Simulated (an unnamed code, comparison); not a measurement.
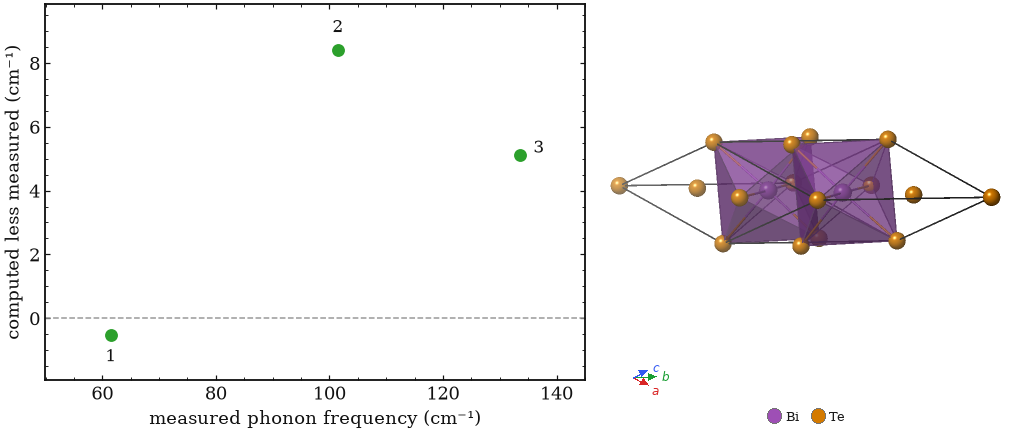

Caption: Comparison of calculated and measured values of the phonon frequency for Bi₂Te₃ (rhombohedral tetradymite), space group R-3m (No. 166). The deviations are plotted against the measured values. Points: 1 = A1g no.1; 2 = Eg no.2; 3 = A1g no.2. The cell is drawn beside the plot.

The measurement: Raman spectroscopy, 514 nm; bulk crystal.

Where a cell is printed it is the start; the values come from the cell relaxed at the level named.

The mean deviation, computed less measured, is 4.3 cm⁻¹ and the mean absolute deviation 4.7 cm⁻¹. The largest miss is that of Eg no.2: 109.9 computed against 101.5 cm⁻¹ measured. The values, computed (measured): A1g no.1 61.0 (61.5); Eg no.2 109.9 (101.5); A1g no.2 138.6 (133.5).

Computed with the unnamed code: density functional and related methods for the ideal system with static nuclei, beside a published experiment.

- method: PBEsol
- wave cutoff: 420 eV
- k mesh: 9x9x9

Cell as given: a = 10.476 Å, b = 10.476 Å, c = 10.476 Å, α = 24.17°, β = 24.17°, γ = 24.17°; 5 atoms.

Notes kept with the whole set of runs made for this paper; some concern runs or levels that aren't shown here:
- The PBE run 'phonons' ended as crashed.
- The PBE run 'phonons' ended as timeout.
- The PBE, coarse k mesh run 'phonons' ended as timeout.
- The PBE, cutoff lowered to 240 eV run 'relax cell and atoms' ended as not converged.
- The r2SCAN run 'dielectric' ended as timeout.
- The r2SCAN run 'phonons' ended as refused.
- Cells, moduli and phonons were computed without spin-orbit coupling.
- Finished on this crystal but giving none of the quantities compared: PBEsol+SOC, dielectric-dependent PBE0.

Time and hardware: 7 of the runs behind this (unnamed code) took 29 s to 6.7 min of wall time each (median 1.8 min), on 1 to 4 threads of various Arm Neoverse and Intel Xeon processors. Among them: PBEsol cell relaxation (5 atoms), 29 s on 4 threads; PBE cell relaxation (2 runs, 5 atoms), 47 to 48 s each on 1 to 2 threads; PBE+D3(BJ) cell relaxation (5 atoms), 2.5 min on 4 threads; PBEsol phonon run, 6.7 min on 4 threads. This isn't a like-for-like benchmark. The hosts were shared, so the times are rough. The unnamed code was a development build.
